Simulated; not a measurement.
The structure in question:

```xyz
8
Lattice="2.5033 0.0000 0.0000 0.0000 6.9906 0.0000 0.0000 0.0000 4.3322" Properties=species:S:1:pos:R:3 pbc="T T T"
B     1.2516    0.0000    2.1663
N     1.2516    0.0000    0.7220
B     1.2516    3.4953    0.0002
N     1.2516    3.4953    2.8881
B     0.0000    0.0000    0.0002
N     0.0000    0.0000    2.8881
B     0.0000    3.4953    2.1663
N     0.0000    3.4953    0.7220
```

Question: Describe what this structure looks like.

Answer: The solid is BN. The structure has Fmm2 (No. 42) symmetry and a face-centred orthorhombic lattice. Cell content: 4 B, 4 N, that is 4 formula units. The polyhedra are BN3 triangles; they share corners. Each B atom is coordinated by three N in a trigonal planar arrangement at 1.44 Å. Each N atom is coordinated by three B in a trigonal planar arrangement at 1.44 Å. The contacts within bonding distance build BN layers parallel to (010).

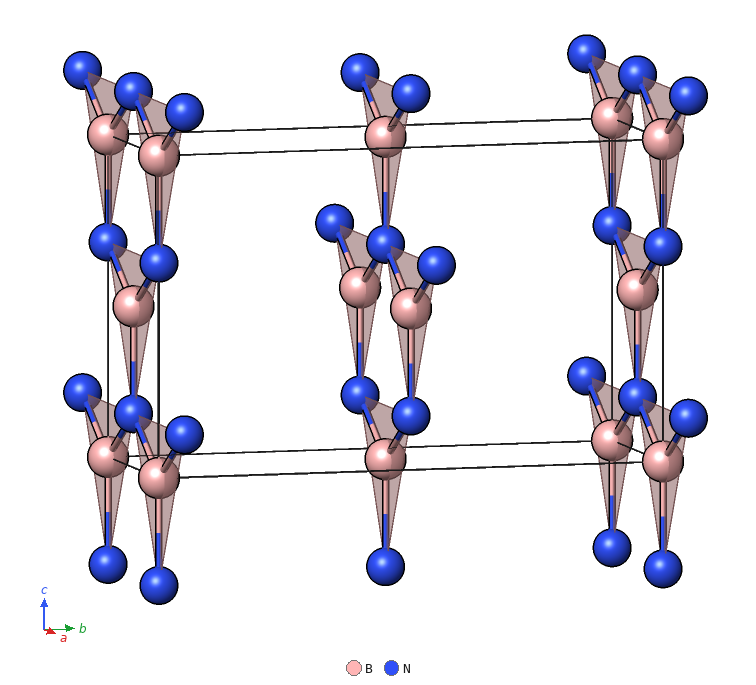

Structure drawing (polyhedral), viewed slightly off an axis. Thin lines show the conventional unit cell, with boundary atoms drawn in all their periodic places. Some neighbours outside the box are added.

Provenance: a structure listed in the Materials Project. Earlier steps of the study may have refined or changed the cell and positions. The program was used for an electronic-structure calculation on it.

Run time: a run of the PBE single point behind this (2 atoms in its input) needed 1.5 s of wall time on one thread of Arm Neoverse V2, with a peak memory of 0.27 GiB. Launch command: `dft run input.yaml --threads 1 --pin off --max-ram 2560MiB --backend cpu --events-out ev --progress --plain --runs-dir out`. The host was shared, so the time is rough. The program was a development build.
